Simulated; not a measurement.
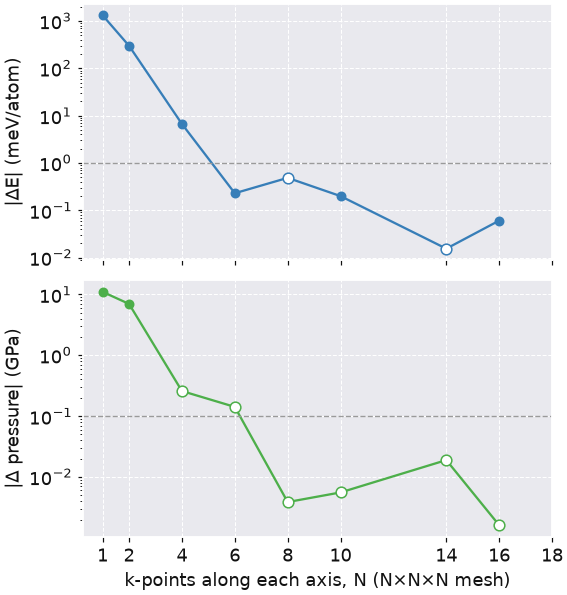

One cell, run at 9 values of the k-point mesh.
System: Co₃W (Pm-3m, 4 atoms in the cell).
Method: DFT PBEsol, scalar-relativistic, plane waves, PAW; cutoff 420 eV, Gaussian smearing of 0.1 eV, collinear spins.
ΔE is the free energy less its value at the densest setting, 18×18×18.
Dashed lines or grey bands mark the tolerance: 1 meV/atom and 0.1 GPa.
On logarithmic panels, open markers lie below the reference value and filled ones above.

Question: What is enough for the free energy to 1 meV/atom?

Answer: The free energy is within 1 meV/atom of the densest setting's value from 6×6×6 on. It is off by 1300 meV/atom at 1×1×1, 300 meV/atom at 2×2×2 and 6.7 meV/atom at 4×4×4. The system is metallic at this level.

Question: And the pressure, to 0.1 GPa?

Answer: The pressure is within 0.1 GPa of the densest setting's value from 8×8×8 on. It is off by 11 GPa at 1×1×1, 0.26 GPa at 4×4×4 and 0.14 GPa at 6×6×6.

Timing: 9 timed runs behind this (PBEsol single point; inputs of 4 atoms) took 3.3 to 86 s of wall time each (median 17 s), on one thread of Intel Xeon Platinum 8259CL (Skylake/Cascade Lake). The hosts were shared, so the times are rough. The program was a development build.
